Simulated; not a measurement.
Input file:

```
crystal:
  lattice:
    - [-3.2049, -5.55105, 0.0]
    - [4.80735, -2.775525, 0.0]
    - [0.0, 0.0, 5.1216]
  atoms:
    - { symbol: Zn, position: [0.49999997, 0.33333331, 0.0] }
    - { symbol: Zn, position: [0.49999996, 0.66666664, 0.5] }
    - { symbol: O, position: [0.49999997, 0.33333331, 0.3833] }
    - { symbol: O, position: [0.49999996, 0.66666664, 0.8833] }
    - { symbol: Zn, position: [0.24999997, 0.83333331, 0.0] }
    - { symbol: Zn, position: [0.24999998, 0.16666666, 0.5] }
    - { symbol: O, position: [0.24999997, 0.83333331, 0.3833] }
    - { symbol: O, position: [0.24999998, 0.16666666, 0.8833] }
    - { symbol: Zn, position: [-1.0e-08, 0.33333333, 0.0] }
    - { symbol: Zn, position: [-2.0e-08, 0.66666666, 0.5] }
    - { symbol: O, position: [-1.0e-08, 0.33333333, 0.3833] }
    - { symbol: O, position: [-2.0e-08, 0.66666666, 0.8833] }
    - { symbol: Zn, position: [0.74999994, 0.83333329, 0.0] }
    - { symbol: Zn, position: [0.74999996, 0.16666664, 0.5] }
    - { symbol: O, position: [0.74999994, 0.83333329, 0.3833] }
    - { symbol: O, position: [0.74999996, 0.16666664, 0.8833] }
    - { symbol: F, position: [0.1261349, -0.06264869, 0.68678982], spin: 1.0 }
magnetization:
  spin_polarized: true
basis:
  ecutwfc: 420.0
kpoints:
  mp_grid: { grid: [2, 2, 2] }
hamiltonian:
  xc: pbe
  pseudopotentials: { kind: paw, paw: { folder: soft_1 } }
scf:
  occupations: { method: gaussian, width: 0.05 }
  lower_state_search: "off"
relax:
  f_tol: 0.03
  max_steps: 60
  adjacent_minimum: "off"
output:
  write_density: true
  write_potential: true
  elf: true
  volumetric_format: npy
```

Command:

```sh
dft run input.yaml --threads 2 --pin off --max-ram 5120MiB --backend cpu --events-out ev --progress --plain --runs-dir out
```

The fields are those of the run's last geometry, not of the input's.

PAW files of the earlier set (soft_1); the program warned that a starting moment wasn't kept; spin-polarised, but the moments vanished.

Level of theory: DFT PBE, scalar-relativistic, plane waves, PAW.

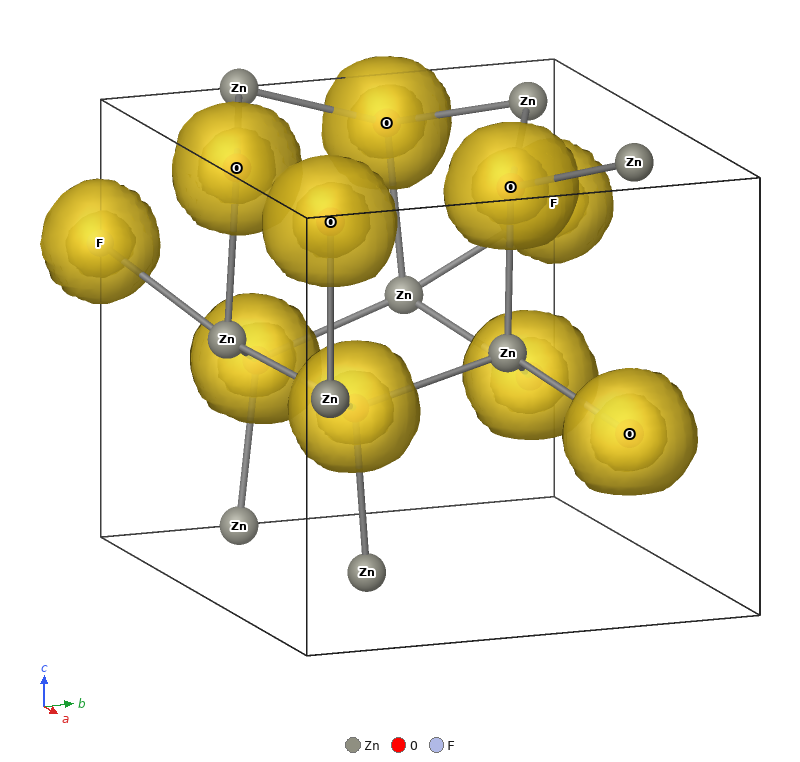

Zn$_{8}$O$_{8}$F (cell with a defect). Isosurface of the ELF at 0.75 (yellow), seen slightly off an axis. Core shells and regions of very low density are left out. Sticks mark near contacts.

Core electrons are frozen (PAW), and the valence fields are smoothed inside the atomic spheres.

### What do the ELF domains correspond to?

The ELF exceeds this value in one region wrapped around F (its valence shell) and eight regions wrapped around O (the valence shell of each), counted in one cell of 17 atoms. Any copies at cell faces, edges or corners count once.

Values along the shortest contacts:
Zn–O (1.88 Å): the ELF peaks at about 0.80 in the valence shell of O, 0.6 Å from its nucleus, and is about 0.25 at the midpoint (no shared electron pair shows on this line). Zn–F (2.04 Å): the ELF peaks at about 0.80 in the valence shell of F, 0.6 Å from its nucleus, and is about 0.10 at the midpoint (no shared electron pair shows on this line).

The PBE relaxation behind this (17 atoms in its input) took 2.3 min on 2 threads of Arm Neoverse V2, with a peak memory of 0.63 GiB. The host was shared, and the program was a development build.
